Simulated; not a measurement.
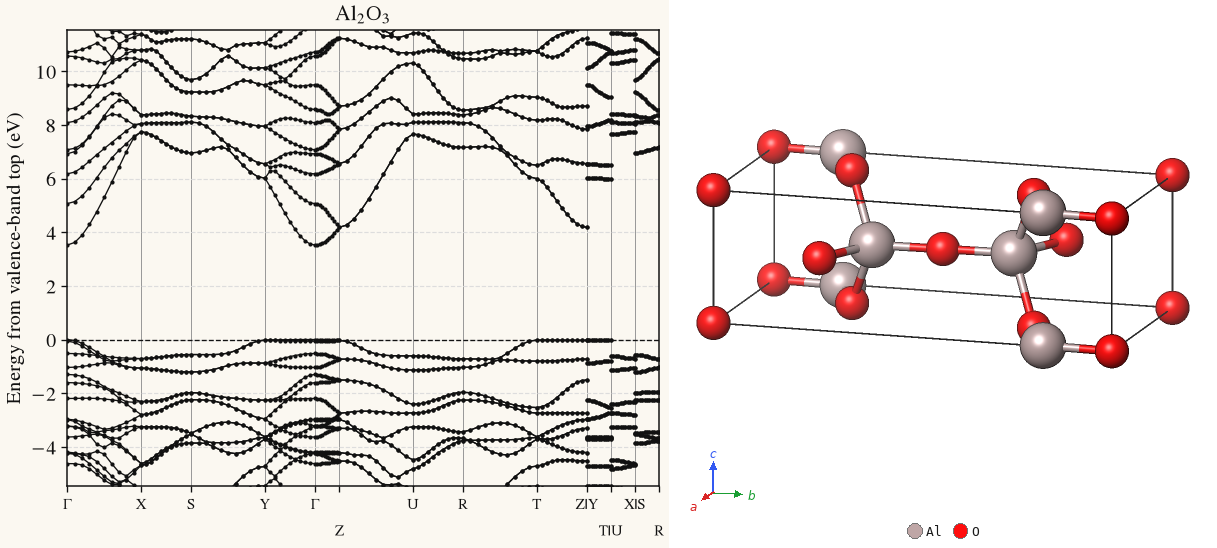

What does this figure show?

Band structure of Al₂O₃, space group Pnnm (No. 58), 10 atoms in the cell (a = 4.61 Å, b = 9.56 Å, c = 3.12 Å, α = 90.00°, β = 90.00°, γ = 90.00°), beside the structure. Method: PBE, built-in PAW, no spin polarisation, no spin-orbit coupling, 6×3×9 k mesh, 420 eV cutoff, Fermi-Dirac smearing of 0.05 eV. Energies are counted from the top of the valence band.

The material is gapped. The gap along this path is 3.52 eV and direct: both edges lie at Γ. At Y the top valence band lies only 0.02 eV lower. The top valence level at Γ is a single band, not degenerate (spin aside). The next level lies only 0.06 eV lower. The top valence band spans 0.7 eV and the lowest conduction band 4.2 eV. The direct gaps are 6.02 eV at T, 8.26 eV at U and 3.52 eV at Γ.

LDA, GGA and most meta-GGA functionals understate gaps. The usual form of Al2O3 is corundum. In reduced coordinates of the cell that was run, X is (0, 0, 0.5), S is (0.5, 0, 0.5), Y is (0.5, 0, 0), Z is (0, 0.5, 0), U is (0, 0.5, 0.5), R is (0.5, 0.5, 0.5) and T is (0.5, 0.5, 0).

A run of the PBE band structure behind this (10 atoms in its input) took 8.2 s of wall time on 4 threads of Arm Neoverse V2, with a peak memory of 0.65 GiB. Command: `dft run input.yaml --threads 4 --pin off --max-ram 11264MiB --backend cpu --events-out ev --progress --plain --runs-dir out`. The host was shared, so the time is rough. The program was a development build.
